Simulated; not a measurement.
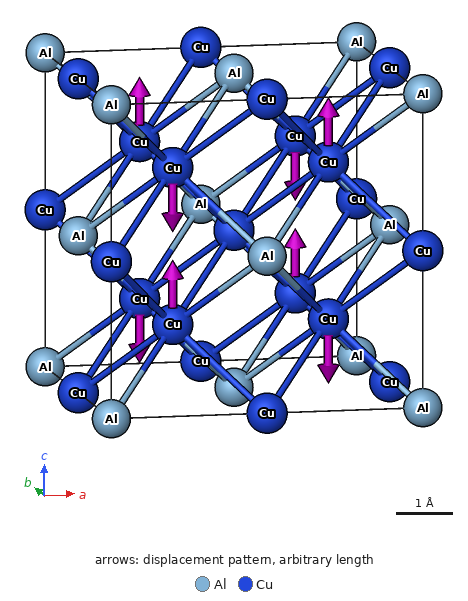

The lowest optical mode of crystalline AlCu3, space group Fm-3m (No. 225), at the zone centre. The purple arrows are the displacements of the atoms (eigenvector over the root of the mass), of arbitrary overall length and sign. The picture is a ball-and-stick view of the conventional cell (4 times the calculation's cell), seen slightly off an axis. Lengths and directions refer to the drawn axes.

Method: DFT LDA, scalar-relativistic, plane waves, PAW.

The input:
```yaml
crystal:
  lattice:
    - [0.0, 2.8500014746, 2.8500014746]
    - [2.8500014746, 0.0, 2.8500014746]
    - [2.8500014746, 2.8500014746, 0.0]
  atoms:
    - { symbol: Al, position: [0.0, 0.0, 0.0] }
    - { symbol: Cu, position: [0.5, 0.5, 0.5] }
    - { symbol: Cu, position: [0.25, 0.25, 0.25] }
    - { symbol: Cu, position: [0.75, 0.75, 0.75] }
basis:
  ecutwfc: 420
kpoints:
  mp_grid: { grid: [12, 12, 12] }
hamiltonian:
  xc: lda
scf:
  occupations: { method: fermi_dirac, width: 0.15 }
output:
  eigenvalues: true
phonons:
  method: dfpt
  eigenvectors: true
  qmesh: [4, 4, 4]
  temperatures: { t_max: 1000, t_step: 100 }
  qpath:
    path:
      - [[0.0, 0.0, 0.0], [0.5, 0.0, 0.5], [0.625, 0.25, 0.625]]
      - [[0.375, 0.375, 0.75], [0.0, 0.0, 0.0], [0.5, 0.5, 0.5], [0.5, 0.25, 0.75], [0.5, 0.0, 0.5]]
    npoints: 8
```

Launched with:
```bash
dft run input.yaml --threads 2 --pin off --max-ram 6144MiB --backend cpu --events-out ev --progress --plain --runs-dir out
```

The frequencies depend somewhat on the k-mesh and the smearing.

Q: Is this crystal at a minimum with respect to the drawn distortion?

A: Yes: this softest mode has a real frequency, and so have all others here. That speaks for this wave vector alone: the rest of the zone isn't judged here. This is the T₂g mode (triply degenerate; one member of the set is drawn) at 166 cm⁻¹, the lowest optical level, Raman-active by symmetry. The Al and Cu (4b) atoms stay at rest; atoms of one kind move against one another, with no net shift of their sublattice.

Run time: the LDA phonon run behind this took 34 min on 2 threads of Intel Xeon 6975P-C (Granite Rapids), with a peak memory of 4.6 GiB. The host was shared, and the program was a development build.
